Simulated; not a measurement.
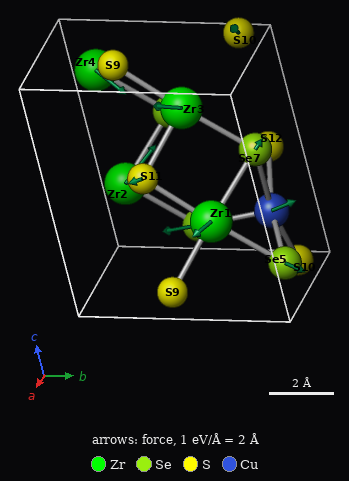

Starting geometry of a defect cell of composition Zr$_{4}$CuSe$_{4}$S$_{4}$ (cell charge +1) with the computed forces as green arrows. Style: ball-and-stick. Shown: the cell of the calculation, from a free direction.

Case: Cu interstitial, charge +1, atoms relaxed.

Theory: DFT PBE+D3(BJ), scalar-relativistic, plane waves, PAW. Settings: plane-wave cutoff 420 eV; k-point mesh 3 × 3 × 3; occupations gaussian; smearing width 0.02 eV; no spin polarisation; atoms relaxed in a fixed cell; force threshold 0.02 eV/Å; at most 60 steps.

What follows when this structure is relaxed?

It isn't relaxed: the largest force vector, on a Zr atom, is 0.82 eV/Å. The final displacements follow the starting forces only in part (cosine between the two patterns 0.50). The atom that moves furthest is the Cu atom (0.27 Å roughly along [1 1 1]). By element the largest moves are Cu 0.27 Å, Zr 0.15 Å, S 0.08 Å, Se 0.07 Å. The cell stays as it was. Some distances before and after: Cu–S 2.775 → 2.495 Å, Cu–Se 2.349 → 2.551 Å, Cu–Se 2.732 → 2.575 Å, Cu–S 2.398 → 2.551 Å. Among the angles between lasting bonds that change: Se–Cu–S 96.6° → 86.9°, Se–Cu–S 168.1° → 177.5°, Se–Cu–S 170.6° → 179.7°. After 5 accepted moves (6 points after the start) the energy has fallen by 0.160 eV per cell of the calculation. The largest force component goes from 0.67 to 0.005 eV/Å. The line search rejected the trial step at point 1 of the run, counted from 0.

Limits of the set-up: the periodic images lie only 6.9 Å apart, so the values are limited by the cell's size; the cell is charged, on a uniform background, and energies carry no finite-size correction.

The PBE+D3(BJ) relaxation behind this (13 atoms in its input) took 71 s on 4 threads of Arm Neoverse V2, with a peak memory of 1 GiB. Launch command: `dft run input.yaml --threads 4 --pin off --max-ram 8192MiB --backend cpu --events-out ev --progress --plain --runs-dir out`. The host was shared, and the program was a development build.
